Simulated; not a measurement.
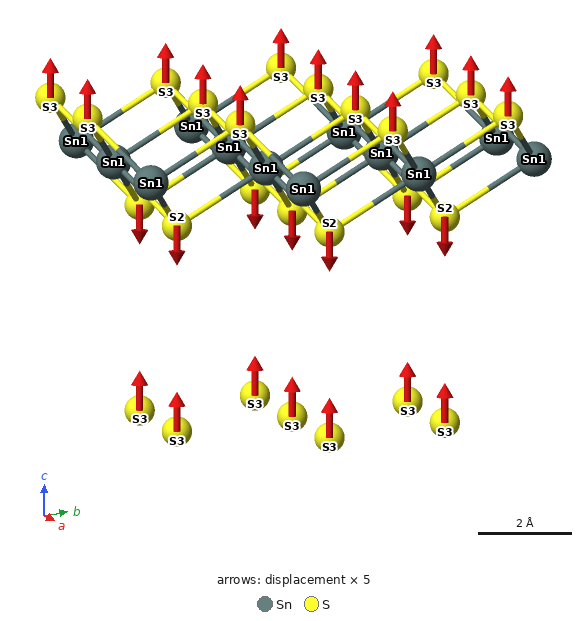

This is a relaxation of crystalline SnS2 (a generated structure, set up in R-3m) (coarse preliminary run). The starting structure is drawn; red arrows show the displacements (the part carried along by the change of the cell is left out), 5 times their true length.

Style: ball-and-stick. Shown: the atoms within 5.8 Å of the atom that moves most (axes of the conventional cell (3 times the calculation's cell)), slightly off an axis. Lengths and directions refer to the drawn axes.

Case: Ni → Sn on all its sites, cell and atoms relaxed.

Theory: DFT PBE, scalar-relativistic, plane waves, PAW.

Input
```yaml
crystal:
  lattice:
    - [1.723463228, 0.9950419587, 6.9031674479]
    - [-1.723463228, 0.9950419587, 6.9031674479]
    - [0.0, -1.9900839173, 6.9031674479]
  atoms:
    - { symbol: Sn, position: [0.0, 0.0, 0.0] }
    - { symbol: S, position: [0.6085383294, 0.6085383294, 0.6085383294] }
    - { symbol: S, position: [0.3914616706, 0.3914616706, 0.3914616706] }
basis:
  ecutwfc: 420
kpoints:
  mp_grid: { grid: [6, 6, 6] }
hamiltonian:
  xc: pbe
scf:
  occupations: { method: gaussian, width: 0.1 }
output:
  forces: true
  stress: true
  eigenvalues: true
relax:
  adjacent_minimum: "off"
  f_tol: 0.05
  max_steps: 60
  cell: { stress_tol: 0.5 }
```

Run as
```bash
dft run input.yaml --threads 1 --pin off --max-ram 1331MiB --backend cpu --events-out ev --progress --plain --runs-dir out
```

> Which element moves most?

Sulfur: up to 0.17 Å, against 0.00 Å for tin.

> Describe the change and its energy.

The largest moves relative to the cell, 0.17 Å, are those of S2 and S3. S2 goes along −c. Sn stays in place. The drawn cell changes as follows: a = b 3.447 → 3.702 Å (+7.4 %), c 20.710 → 22.427 Å (+8.3 %); the volume changes by +24.9 %. Among the contacts that change: Sn1–S2 2.326 → 2.599 Å. Among the angles between lasting bonds that change: S2–Sn1–S2 95.6° → 90.9°, S2–Sn1–S3 84.4° → 89.1°, Sn1–S3–Sn1 95.6° → 90.9°. The space group stays R-3m (No. 166). Over 4 accepted moves (5 points after the start) the energy falls by 798 meV per atom. Largest force component: 6 eV/Å at the start, 0.0015 eV/Å at the end. Pressure: 35.41 GPa at the start and 0.02 GPa at the end. At 1 point the geometry stayed and the basis and grid were re-selected for the new cell (energy shift of 2.1 meV per atom at most each time). The run took about 17 core-seconds on a shared host.
